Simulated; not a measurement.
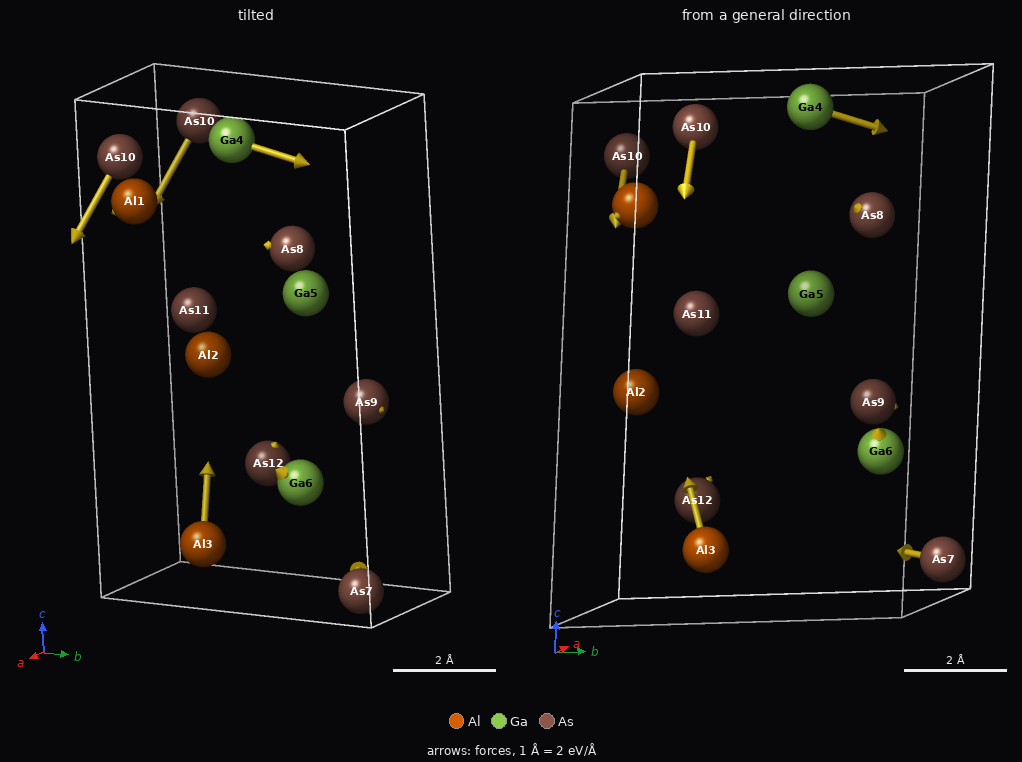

An orthographic spheres-only view of the structure, slightly off an axis and from a general direction. The cell (the run's own, in a reduced setting) is outlined; an atom on or near a face, edge or corner is repeated at each equivalent position. The arrows are the computed forces on the atoms.

System: AlGaAs$_{2}$. All computed values are from the program, DFT r2SCAN, scalar-relativistic, plane waves, PAW. Settings: a cutoff energy of 500 eV, k-points about 0.28 Å⁻¹ apart, Gaussian smearing of 0.05 eV, no spin polarisation.

> Do the forces show a relaxed structure?

No. The atoms still feel forces of up to about 3.2 eV/Å, far above a usual threshold of 0.01 to 0.03 eV/Å.

> Where does the largest force act?

As10, about 3.2 eV/Å.

The structure comes from a structure listed in the Materials Project. The cell was then strained or its atoms displaced on purpose. It was run through an electronic-structure code as a DFT input.

Run time: the r2SCAN single point behind this (12 atoms in its input) took 63 s on 2 threads of Intel Xeon 6975P-C (Granite Rapids), with a peak memory of 1.7 GiB. The host was shared with other jobs. The program was a development build.
